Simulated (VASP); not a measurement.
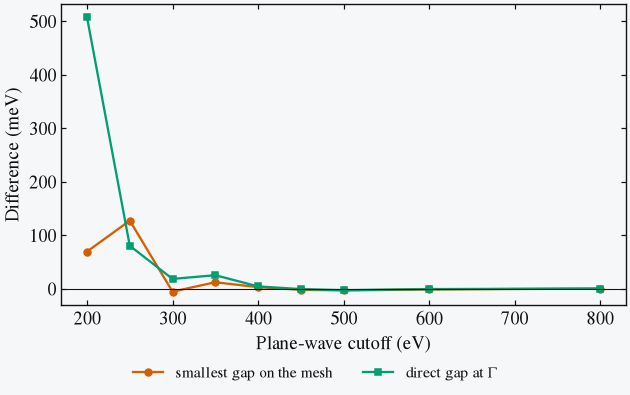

Gaps of KNbO3, space group P1 (No. 1), 5 atoms in the cell, atoms moved at random, drawn with an rms of 0.02 Å (a = 4.00 Å, b = 4.00 Å, c = 4.06 Å, α = 90.00°, β = 90.00°, γ = 90.00°) as the plane-wave cutoff is raised, all else fixed. The plot shows differences from the last run. Method: r2SCAN, VASP PAW PBE potentials, release 64 (Nb_sv, K_sv, O), no spin polarisation, no spin-orbit coupling, 5×5×5 k mesh, Gaussian smearing of 0.02 eV (VASP 6.6.1).

> Which plane-wave cutoff is enough for 10 meV?

The smallest gap on the mesh starts +69 meV from the last run and stays within 10 meV of it from 400 eV on. The direct gap at Γ starts +507 meV from the last run and stays within 10 meV of it from 400 eV on. The approach isn't monotonic.

| plane-wave cutoff | smallest gap on the mesh (eV) | direct gap at Γ (eV) |
| --- | --- | --- |
| 200 eV | 2.190 | 3.331 |
| 250 eV | 2.248 | 2.904 |
| 300 eV | 2.115 | 2.842 |
| 350 eV | 2.133 | 2.849 |
| 400 eV | 2.123 | 2.828 |
| 450 eV | 2.119 | 2.823 |
| 500 eV | 2.117 | 2.821 |
| 600 eV | 2.119 | 2.823 |
| 800 eV | 2.121 | 2.824 |

The PAW data sets were made with another functional. LDA, GGA and most meta-GGA functionals understate gaps.

Run times: 9 timed runs behind this (r2SCAN single point; inputs of 5 atoms) took 2.6 to 22 min of wall time each (median 7 min), on one MPI rank of Intel Xeon Platinum 8259CL (Skylake/Cascade Lake). Launch command: `mpirun -np 1 vasp_std > vasp.out`. The hosts were shared, so the times are rough.
